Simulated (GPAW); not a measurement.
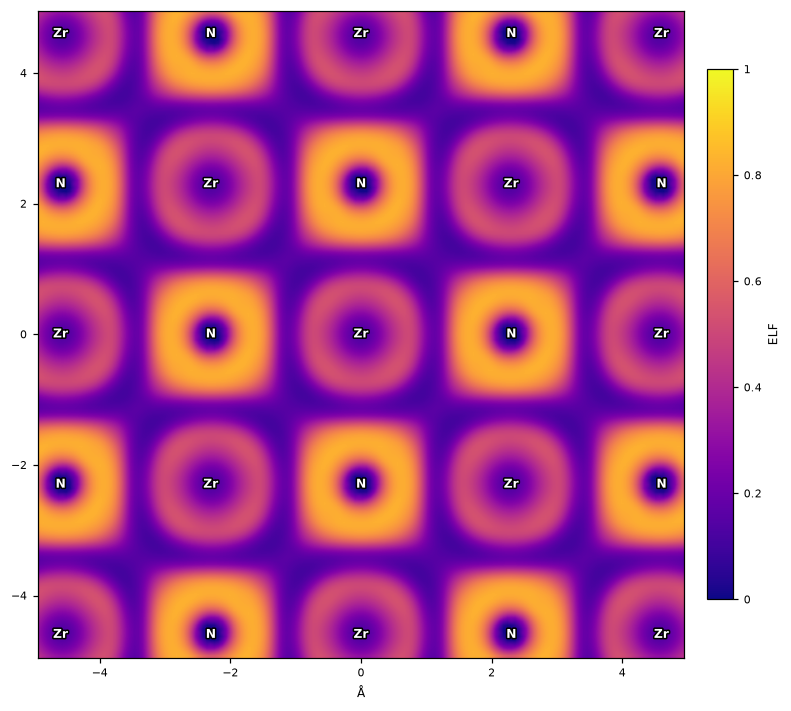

ZrN. ELF on the (010) plane of the conventional cell.

Space group Fm-3m; computed pressure about −9 GPa in this cell.

These are results of Kohn-Sham DFT of a periodic cell, PBEsol, PAW data sets made by gpaw-setup for the functional in GPAW, not measurements.

Interpret the plot.

The plane passes through Zr and N nuclei.
Zr–N (2.30 Å): the ELF peaks at about 0.80 in the valence shell of N, 0.6 Å from its nucleus, and drops to about 0.20 between the two atoms (no localised pair shows between them).
The features right at Zr lie inside the PAW spheres, where the map follows smoothed inner orbitals and isn't to be read closely.

Timing: the PBEsol band structure behind this (2 atoms in its input) took 52 s of wall time on one thread of Arm Neoverse V1. The host was shared, so the time is rough.
